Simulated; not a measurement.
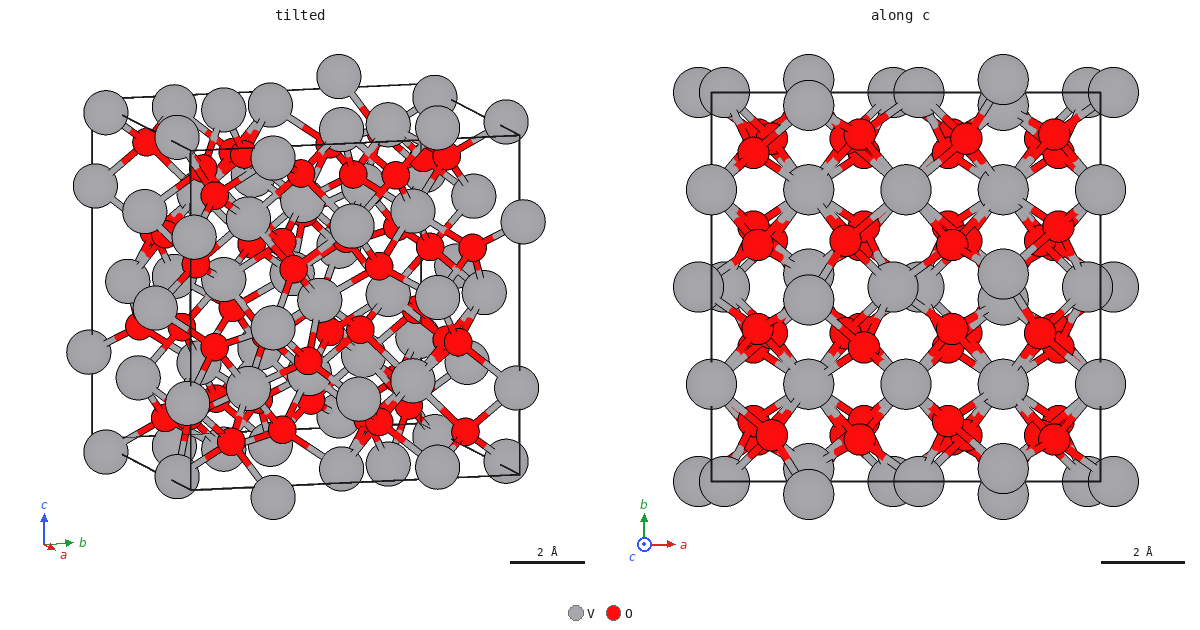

Crystal structure, ball-and-stick style, seen slightly off an axis and along the c axis. The frame is the conventional unit cell; atoms at its boundary are shown with their periodic copies. Cell: a = 9.400 Å, b = 9.400 Å, c = 9.400 Å, α = 90.00°, β = 90.00°, γ = 90.00°.

- The solid is V2O3.
- Space group: Ia-3 (No. 206). Lattice: body-centred cubic.
- One cell contains 32 V, 48 O, 80 atoms in all.
- Each V is bonded to six O at about 2.0 to 2.1 Å. The O atoms are each bonded to four V in a distorted tetrahedral arrangement at about 2.0 to 2.1 Å. Some metal-metal contacts may not be counted.
- The bonds build a three-dimensional framework.

The initial geometry was a structure listed in the Materials Project. Relaxation method: unnamed code, DFT PBE, scalar-relativistic, plane waves, PAW.

Run time: the PBE cell relaxation behind this (40 atoms in its input) needed 6 min on 4 threads of Intel Xeon 6975P-C (Granite Rapids), with a peak memory of 3.8 GiB. The host was shared, so the time is rough. The program was a development build.
